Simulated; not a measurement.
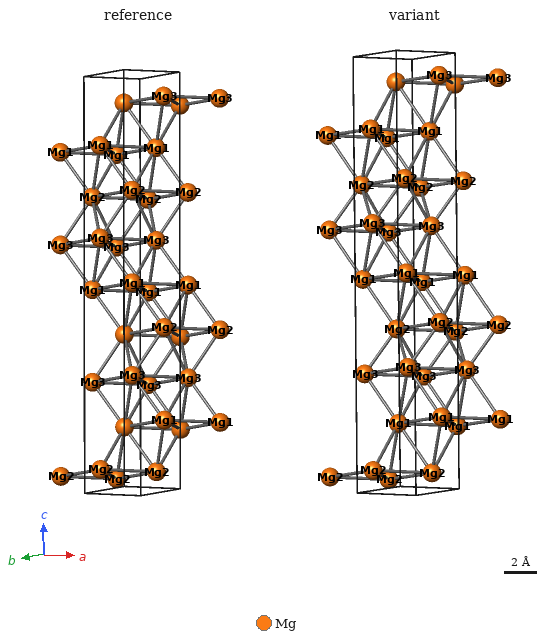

Left: a symmetric starting cell of Mg (made from another compound by putting Mg in place of Sr). Right: the same structure after one change, at the same scale. The picture is a ball-and-stick view of the conventional cell (3 times the calculation's cell), repeated 2 × 2 × 1 with one cell outlined, seen from a free direction. Lengths and directions refer to the drawn axes.

These are results of DFT PBEsol, scalar-relativistic, plane waves, PAW, not measurements. Set-up: plane-wave cutoff 420 eV; k-point mesh 14 × 14 × 6; occupations gaussian; smearing width 0.1 eV; no spin polarisation.

What distinguishes the right structure from the left one?

Answer. The cell is strained by +6.9 % in a general direction near [1 −1 0], +4.4 % along [1 −2 1], −3.4 % along [1 1 0] (volume +7.8 %) and atoms are displaced by 0.16 Å relative to the cell: Mg2 0.16 Å along [−1 2 −1]. No relaxation follows. The starting cell wasn't computed here and needn't be at equilibrium, so the pressure needn't be due to the change alone.

And its effect?

Answer. Near-neighbour distances before and after: Mg–Mg 3.605 → 3.457 to 3.922 Å. The space group stays C2/m (No. 12). The pressure is −6.2 GPa (not all of it need come from the change, since the unchanged cell can be under pressure at this level too). The principal stresses (compression positive) are −5.8 GPa along [1 1 0], −6.1 GPa along [1 0 −1], −6.7 GPa roughly along [1 −1 0]. The largest forces, 0.065 eV/Å, act on Mg2 and Mg3; on Mg3 it points along [−3 2 −1]. The forces point straight back along the displacements (cosine −0.98).

The PBEsol single point behind this (3 atoms in its input) took 33 s (wall time) on one thread (processor not recorded). The program was a development build.
